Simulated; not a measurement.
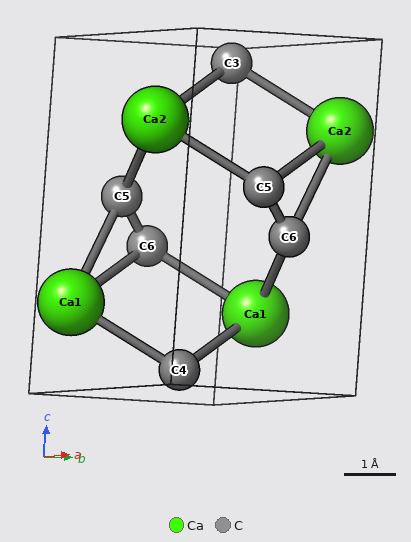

The input geometry (ball-and-stick view of the reduced cell, seen at an oblique angle; atoms are numbered from 1 in the order of the input). An atom can appear more than once, as a periodic image.

# Band-structure calculation, with input and output: CaC2

CaC2 (6 atoms in the cell), computed with DFT, PBE, plane waves, PAW, no spin polarisation.

The structure derives from a Materials Project entry. The geometry comes from this level: r2SCAN (a point of a series of strains). It belongs to a series of runs on one base structure; here: uniaxial_x strain -3.9%. Figures and captions count atoms from 1; the log counts them from 0 in places.

## What the program printed
```
scf.n_extra_bands = 5 over 18 filled bands (N_el = 36.0): the run solves 23 bands
Engine: dft, aarch64-unknown-linux-gnu
Pseudopotentials: kind: paw
Pseudopotential: Ca, paw, valence charge 10, recommended cutoff 420 eV (normal), Ca.paw
Pseudopotential: C, paw, valence charge 4, recommended cutoff 420 eV (normal), C.paw
Functional definition: PBE
  parameter kappa = 0.804
  parameter beta = 0.06672455060314922
  exchange = pbe_x(kappa = kappa, mu = beta*pi^2/3)
  correlation = pbe_c(beta = beta)
Crystal: 6 atoms, lattice volume = 94.296 Å³
Basis set: ecut = 420 eV, 1825 PW (Γ), exchange–correlation on 50×60×100 points (8 copies of the dense FFT grid, shifted against one another)
Bands: 23, of which v1, the nominal top of the filled ones, is band 18 counted from 1 (17 counted from 0)
Symmetry: 2 space group operations
Space group: P-1 (ITA 2), of the structure as read, at distance tolerance 4.6e-5 Å
k-points: 132 of 256
Non-local potential: Ca, projectors of the file, l = 0: 3, l = 1: 2, l = 2: 2
Non-local potential: C, projectors of the file, l = 0: 2, l = 1: 2, l = 2: 1
PAW form: soft (Blöchl's): semilocal exchange-correlation on the pseudo side does not see the compensation charge
PAW one-centre angular grid: Ca, 110 points (default); XC on 64 Gauss nodes
PAW one-centre angular grid: C, 110 points (default); XC on 64 Gauss nodes
Initial density: superposition of atomic densities (neutral atoms: chi_scale 0, normalization atom), corrected by the library's trained network
Initial wavefunctions: pseudopotential atomic-orbital guess
Functional: x = pbe(κ = 0.804, μ = 0.2195149727645171), c = pbe(β = 0.06672455060314922)
SCF iter   1: F=—  HF=-4637.360406 eV  |F-HF|=—  |Δ(HF+E_count)|=         —  Δρ=2.79e-3  dr2=9.23e-3  ethr=1.77e-3  ⟨swp⟩=9.4  Hψ=17774  notcnv=0
preconditioner: auto → Resta (q_TF=auto, 2.324 Å⁻¹)  ε∞=3.2  [insulator: Δε(μ)=2.300 eV  Ē_g=14.540 eV  σ=0.020 eV  W_gap=1.00  n_scr=22 (ndim 8)  ℏωp=21.6 eV  f_vac=0.000  D(μ)=0.00/eV (n_scr^D=0)  ε∞_Penn≈3.2]
SCF iter   2: F=—  HF=-4637.364987 eV  |F-HF|=—  |Δ(HF+E_count)|=   4.58e-3  Δρ=1.40e-3  dr2=1.58e-3  ethr=2.56e-5  ⟨swp⟩=2.5  Hψ=5767  notcnv=0  defer=132
SCF iter   3: F=—  HF=-4637.366993 eV  |F-HF|=—  |Δ(HF+E_count)|=   2.01e-3  Δρ=3.93e-4  dr2=1.67e-4  ethr=4.40e-6  ⟨swp⟩=2.0  Hψ=4134  notcnv=0  defer=132
SCF iter   4: F=—  HF=-4637.367112 eV  |F-HF|=—  |Δ(HF+E_count)|=   1.19e-4  Δρ=8.81e-5  dr2=5.38e-6  ethr=4.64e-7  ⟨swp⟩=2.2  Hψ=4244  notcnv=0  defer=132
SCF iter   5: F=—  HF=-4637.367142 eV  |F-HF|=—  |Δ(HF+E_count)|=   3.01e-5  Δρ=1.29e-5  dr2=1.47e-7  ethr=1.50e-8  ⟨swp⟩=2.2  Hψ=5042  notcnv=0  defer=132
SCF iter   6: F=-4637.367142 eV  HF=-4637.367142 eV  |F-HF|=7.89e-9  |Δ(HF+E_count)|=   1.43e-7  Δρ=2.05e-6  dr2=4.45e-9  ethr=2.78e-10  ⟨swp⟩=9.3  Hψ=13639  notcnv=0
SCF 1 converged in 6 iterations: F = -4637.367142 eV  dr2 = 4.45e-9
  greatest PAW one-centre occupation: 0.995 electrons in one spin orbital (limit 2), on the Ca atom at site 1 (counted from 0), in its partial waves of l = 0
```

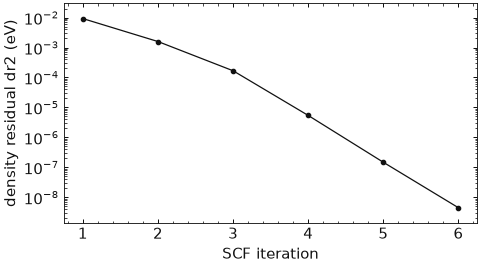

Convergence of the self-consistent field: density residual dr2 against the SCF iteration. The residual falls at every step.

```
NSCF: frozen V_eff on 7 k-points
SCF converged after 6 iterations
Free energy (F): -4637.367142 eV
Harris-Foulkes:  -4637.367142 eV  (|F-HF|=7.89e-9)
Internal energy: -4637.367142 eV  (E = F + TS)
E sigma→0 (E₀):  -4637.367142 eV
Fermi energy:    5.756727 eV
--- Per-component energies (eV) ---
  E_band       = -297.871499
  E_kinetic    = 906.031499
  E_local      = -1919.280591  (includes V_loc(G=0)·N_el)
  E_nonlocal   = 240.163517
  E_hartree    = 603.803709
  E_xc         = -465.432086
  E_vxc        = -578.284099  (∫ρ·V_xc dr)
  E_paw        = -2112.442262  (= ΣΔE_a)
  E_vpaw       = -154.110591  (= ΣTr[D̂ρ^β])
  E_aug_tail   = 0.000015  (compensation charges beyond the density's cutoff)
  E_ewald      = -1890.210943
  E_smearing   = -0.000000  (= −TS)
  E_closure    = 0.000000  (closes the sum)
  Σ components = -4637.367142   (vs F -4637.367142, Δ=0.00e0)
--- Forces (eV/Å), atoms counted from 1 ---
  atom   1  Ca     0.00000511     0.00003235    -0.00023112
  atom   2  Ca    -0.00000511    -0.00003235     0.00023112
  atom   3  C      0.01684656    -0.42052508     0.48453888
  atom   4  C     -0.01684656     0.42052508    -0.48453888
  atom   5  C     -0.01691438     0.42035489    -0.48446949
  atom   6  C      0.01691438    -0.42035489     0.48446949
  max |Σ_I F_I| component: 0.00e0 eV/Å
--- Stress (GPa, compression-positive) ---
        4.962812      -0.021136      -0.006994
       -0.021137       3.129728      -2.095650
       -0.006994      -2.095650       3.731738
  P = ⅓ Tr σ = 3.9414 GPa (39.414 kbar)
--- Band table (eV; the first three rows and the last of 132) ---
  k-point 0: bands = ["-33.8016", "-33.7939", "-14.9763", "-14.8243", "-14.8226", "-14.8100", "-14.7079", "-14.6922", "-7.7579", "-7.3438", "0.2416", "2.3269", "2.3627", "2.9615", "3.7667", "4.1107", "4.3955", "4.4644", "6.8965", "8.4128", "9.5602", "10.0340", "10.3096"]
  k-point 1: bands = ["-33.8005", "-33.7950", "-14.9545", "-14.8464", "-14.8215", "-14.8120", "-14.7056", "-14.6945", "-7.6996", "-7.4071", "0.4247", "1.6084", "3.0184", "3.0699", "3.8500", "3.9169", "4.2204", "4.3369", "7.2583", "8.7062", "9.0225", "10.1097", "10.3157"]
  k-point 2: bands = ["-33.7978", "-33.7978", "-14.9010", "-14.9010", "-14.8168", "-14.8168", "-14.7000", "-14.7000", "-7.5559", "-7.5557", "0.9219", "0.9220", "3.3102", "3.3103", "3.8332", "3.8333", "4.0724", "4.0726", "8.0869", "8.0870", "9.4606", "9.4608", "10.2397"]
  k-point 131: bands = ["-33.7808", "-33.7807", "-14.9565", "-14.9208", "-14.8560", "-14.8347", "-14.8251", "-14.8224", "-7.3973", "-7.2127", "1.1844", "1.2320", "1.8046", "3.1723", "3.3338", "3.5068", "3.8026", "3.9151", "7.2642", "8.4862", "9.0830", "10.9328", "11.4091"]
```

## File bands.tsv
```
# k_distance	band_0	band_1	band_2	band_3	band_4	band_5	band_6	band_7	band_8	band_9	band_10	band_11	band_12	band_13	band_14	band_15	band_16	band_17	band_18	band_19	band_20	band_21	band_22
# fermi_ev = 5.756727
# lock_threshold_ev = 1e-6
# [0, 0, 0] at k_distance = 0.000000
# [-0.4999999994, 0, -0.4999999994] at k_distance = 1.079522
# [-0.4999862801, -0.2504509231, -1.0008881263] at k_distance = 1.670008
# [-0.4999863299, -0.7495781719, 0.0008573264] at k_distance = 2.960164
# [-0.4999999999, -0.5000290961, 0.499941808] at k_distance = 3.548524
# [0.0000273893, -0.4999999989, -0.9999726084] at k_distance = 5.145606
# [0, 0.265625, 0.46875] at k_distance = 6.914331
# levels_relative_to = fermi_ev
# free_energy_ev = -4637.367142
# largest_residual_norms_ev = 9.536e-4 1.613e-4 9.096e-4 1.014e-3 8.396e-4 1.115e-3 9.571e-4 9.599e-4 3.460e-4 4.204e-4 9.204e-4 8.769e-4 9.785e-4 1.046e-3 1.627e-3 1.236e-3 1.567e-3 1.662e-3 7.570e-4 6.762e-4 5.085e-4 8.535e-4 1.059e-3
0.000000	-39.558341	-39.550630	-20.732983	-20.581058	-20.579290	-20.566776	-20.464633	-20.448882	-13.514647	-13.100500	-5.515124	-3.429842	-3.394022	-2.795189	-1.990064	-1.646011	-1.361243	-1.292351	1.139772	2.656115	3.803482	4.277246	4.552881
1.079522	-39.537590	-39.537402	-20.712979	-20.678501	-20.613065	-20.591156	-20.581926	-20.578376	-13.153638	-12.970074	-4.569226	-4.513668	-3.953007	-2.592507	-2.418119	-2.249220	-1.965049	-1.843839	1.492720	2.741356	3.326708	5.173045	5.646375
1.670008	-39.537674	-39.537321	-20.661559	-20.653629	-20.634849	-20.613533	-20.602574	-20.591727	-13.100927	-13.022238	-4.514693	-4.407762	-3.606218	-3.100869	-2.925902	-2.452109	-1.868565	-1.463579	2.651894	3.116587	3.275277	4.283627	4.428143
2.960164	-39.537673	-39.537321	-20.661560	-20.653629	-20.634849	-20.613538	-20.602574	-20.591731	-13.100912	-13.022238	-4.514734	-4.407761	-3.606191	-3.100871	-2.925902	-2.452189	-1.868566	-1.463583	2.651896	3.116781	3.275277	4.283700	4.428196
3.548524	-39.537545	-39.537464	-20.713255	-20.677564	-20.612686	-20.591381	-20.581777	-20.579130	-13.154054	-12.969445	-4.572303	-4.524685	-3.952134	-2.584422	-2.422912	-2.249878	-1.954108	-1.841591	1.507431	2.729505	3.326302	5.176111	5.652356
5.145606	-39.550638	-39.543689	-20.732934	-20.683344	-20.672647	-20.566757	-20.484653	-20.464615	-13.176712	-13.100590	-5.515485	-4.587690	-3.350258	-2.794494	-2.244859	-1.989925	-1.824270	-1.360963	3.352244	3.803658	3.863861	4.277823	5.439412
6.914331	-39.550903	-39.550037	-20.657622	-20.652568	-20.635835	-20.624693	-20.466762	-20.466438	-13.223390	-13.209735	-5.251956	-4.229244	-3.718654	-2.809969	-2.103948	-1.955358	-1.641632	-1.142794	3.220087	3.368217	3.705950	3.820010	4.108312
```

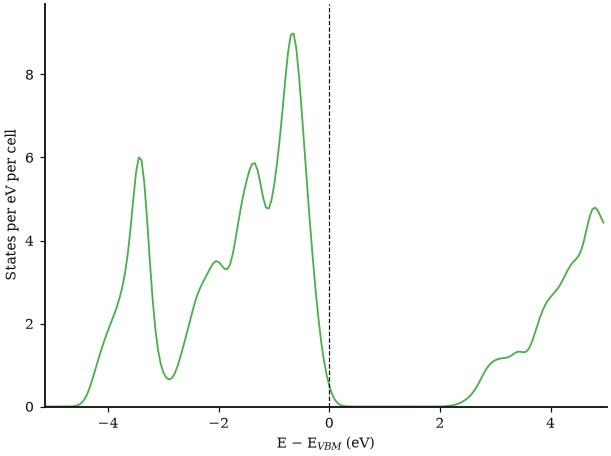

Density of states (the curve is built from the levels of the k mesh with Gaussians 0.3 eV wide, which also blur the band edges), with energies from the valence-band top. There is a gap of 2.29 eV on the k-point mesh. Small ripples come from the finite k-point mesh.

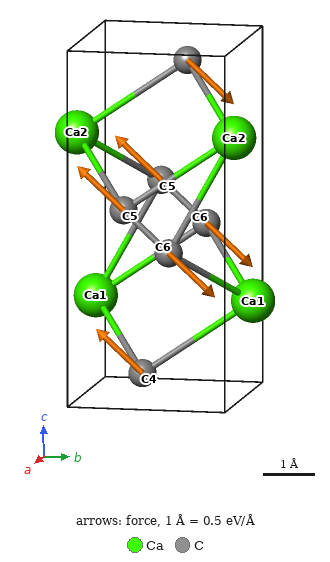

Forces on the atoms as orange arrows (ball-and-stick view of the reduced cell, seen slightly off an axis; atoms are numbered from 1 in the order of the input). The largest act on all 4 C atoms (0.64 eV/Å). The geometry is not a stationary point of this energy.

The run was set up as follows.

## Input
```yaml
crystal:
  lattice:
    - [3.6307911064, 0.0431611876, -0.1106270324]
    - [1.770416051, 3.6302245422, -0.1482356338]
    - [0.1980795038, 0.8369286521, 7.1680538986]
  atoms:
    - { symbol: Ca, position: [0.2500133244, 0.9999969752, 0.7500027702] }
    - { symbol: Ca, position: [0.7499866756, 3.0248e-06, 0.2499972298] }
    - { symbol: C, position: [0.0633445785, 0.3720767803, 0.0639544589] }
    - { symbol: C, position: [0.9366554215, 0.6279232197, 0.9360455411] }
    - { symbol: C, position: [0.4366214114, 0.6279249143, 0.4360459612] }
    - { symbol: C, position: [0.5633785886, 0.3720750857, 0.5639540388] }
kpoints:
  mp_grid: { grid: [8, 8, 4] }
  band_path:
    path:
      - [0.0, 0.0, 0.0]
      - [-0.4999999994, 0.0, -0.4999999994]
      - [-0.4999862801, -0.2504509231, -1.0008881263]
      - [-0.4999863299, -0.7495781719, 0.0008573264]
      - [-0.4999999999, -0.5000290961, 0.499941808]
      - [2.73893e-05, -0.4999999989, -0.9999726084]
      - [0.0, 0.265625, 0.46875]
    npoints: 1
hamiltonian:
  xc: pbe
scf:
  occupations: { method: fermi_dirac, width: 0.02 }
  n_extra_bands: 5
output:
  forces: true
  stress: true
  eigenvalues: true
```

Run as:
```bash
dft run input.yaml --threads 4 --pin off --max-ram 4608MiB --backend cpu --events-out ev --progress --plain --runs-dir out
```

## Key numbers

| quantity | value |
| --- | --- |
| outcome | converged |
| space group (tolerance 0.01 Å) | Immm (71) |
| electrons treated | 36 |
| free energy | −4637.3671 eV |
| Fermi energy | 5.757 eV |
| gap on the k-point mesh | 2.29 eV |
| pressure | 3.94 GPa |
| largest force (length of the vector) | 0.642 eV/Å |
| hardware | 4 threads of Arm Neoverse V1, 24 GiB of memory available, shared host |
| wall time | 4.8 s (CPU time 18 s) |
| peak memory | 0.51 GiB |
